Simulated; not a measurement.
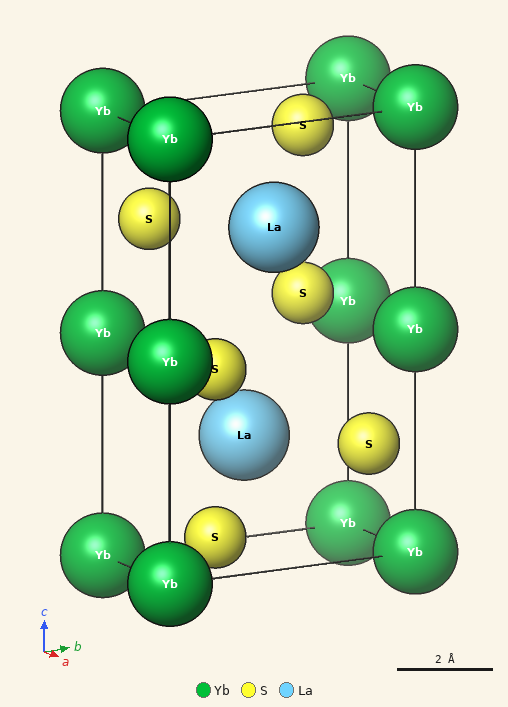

The image is a spheres-only drawing of a crystal, viewed slightly off an axis. The edges of the cell (the run's own, in a reduced setting) are marked.

```xyz
10
Lattice="-3.9409 0.0000 0.0000 1.9704 6.3435 0.0000 0.0000 0.0000 -9.5554" Properties=species:S:1:pos:R:3 pbc="T T T"
Yb    0.0000    0.0000    0.0000
Yb    0.0000    0.0000   -4.7777
S     0.0000    4.5483   -8.9716
S    -1.9704    1.7952   -4.1939
S    -1.9704    1.7952   -0.5838
S     0.0000    4.5483   -5.3616
S     0.0000    1.0594   -7.1666
S    -1.9704    5.2841   -2.3889
La   -1.9704    3.1275   -7.1666
La    0.0000    3.2160   -2.3889
```

Level of theory: DFT, PAW plane waves, PBE. Settings were a basis cut at 420 eV, k-points about 0.33 Å⁻¹ apart, Fermi-Dirac smearing of 0.1 eV, collinear spins. The state is ferromagnetic.

Question: What does a Bader analysis give?

Answer: La +1.84 e; Yb +1.70 e; S -1.18 e.

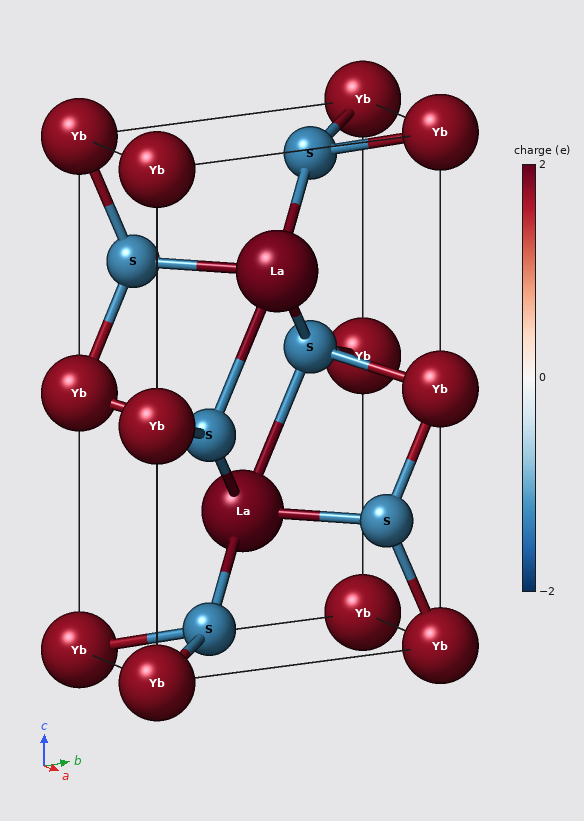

The atoms coloured by those charges.

Shown is a structure as deposited in the Crystallography Open Database, scaled to 101.3 % of the listed volume, as it stood before any relaxation. It was run through an electronic-structure code as a DFT input.

The run behind this (10 atoms in its input) took 2.1 min of wall time on 2 threads (processor not recorded). The program was a development build.
